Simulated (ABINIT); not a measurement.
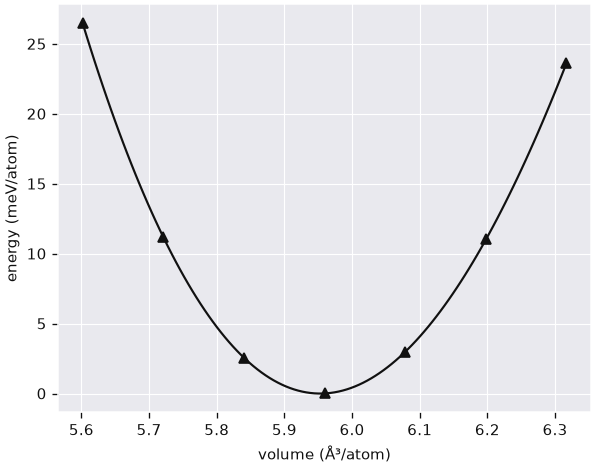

The picture above shows the energy against volume.

Computed with ABINIT 10.8.3: plane-wave DFT, no spin polarisation; energies at scaled volumes of the given cell, shape and fractions fixed, counted from the fit's minimum, third-order Birch-Murnaghan fit. Level: PBE.

**For which of these solids was it computed?**
A. BN, F-43m (No. 216)
B. BaGaGeH, P3m1 (No. 156)
C. SnTe, Fm-3m (No. 225)
D. MoS₂, R3m (No. 160)

A, BN: energy from 0.01 meV/atom to 26.50 meV/atom, V0 5.953 Å³/atom, B0 373 GPa. The others give: BaGaGeH, energy from 0.04 meV/atom to 32.16 meV/atom, V0 21.88 Å³/atom, B0 45.3 GPa; MoS₂, energy from 0.10 meV/atom to 83.47 meV/atom, V0 18.37 Å³/atom, B0 141 GPa; SnTe, energy from 0.35 meV/atom to 54.85 meV/atom, V0 32.83 Å³/atom, B0 39.7 GPa.

For BN, limits of the calculation: pressures at fixed basis lie under the slope of the energies.

For BaGaGeH, limits of the calculation: jth ba apart from other sets; pressures at fixed basis lie under the slope of the energies; the atomic fractions, and in a volume scan the shape, are frozen while scaling, which makes layered, chain and framework solids too stiff.

For MoS₂, limits of the calculation: pressures at fixed basis lie under the slope of the energies; the atomic fractions, and in a volume scan the shape, are frozen while scaling, which makes layered, chain and framework solids too stiff.

For SnTe, limits of the calculation: pressures at fixed basis lie under the slope of the energies.

Timing: 4 timed runs behind this (PBE equation of state; inputs of 2 to 4 atoms) took 1.8 to 33 min of wall time each, on one thread of various Arm Neoverse processors. Launch command: `abinit run.abi > log 2>&1`. The hosts were shared with other jobs, which can slow a run.
